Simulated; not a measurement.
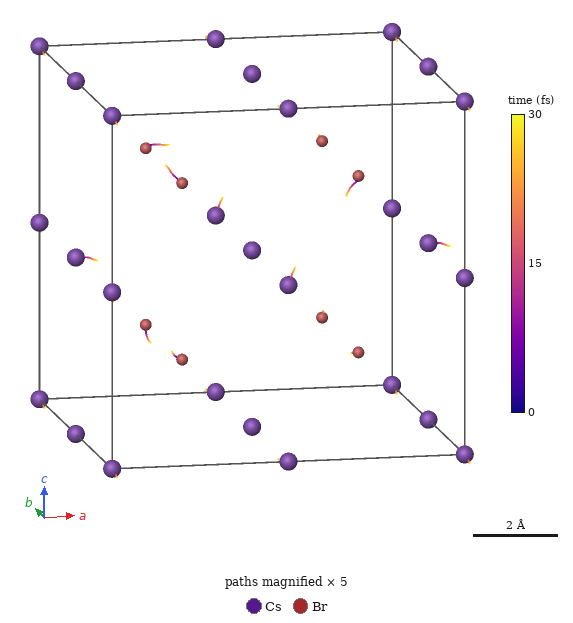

First-principles dynamics of a 16-atom cell of CsBr (built on the measured structure type), 30 fs long. Lines trace each atom's path, coloured by time; spheres stand at the starting positions. The excursions are magnified 5 times. Seen slightly off an axis in the simulation cell.

Level of theory: DFT, PBE, plane waves, PAW. Set-up: plane-wave cutoff 420 eV; k-point mesh 2 × 2 × 2; Fermi-Dirac smearing 0.039 eV; Langevin thermostat (NVT); set temperature 450 K; time step 1.5 fs.

> Describe the motion.

Root-mean-square distances from the starting positions over the second half, with the common drift of all atoms taken out: Br 0.08 Å, Cs 0.06 Å. The run lasts only 30 fs, too short to tell vibration from diffusion.

Cost: 2.8 min on 4 threads of Arm Neoverse N1 (shared host), peak memory 1.8 GiB.
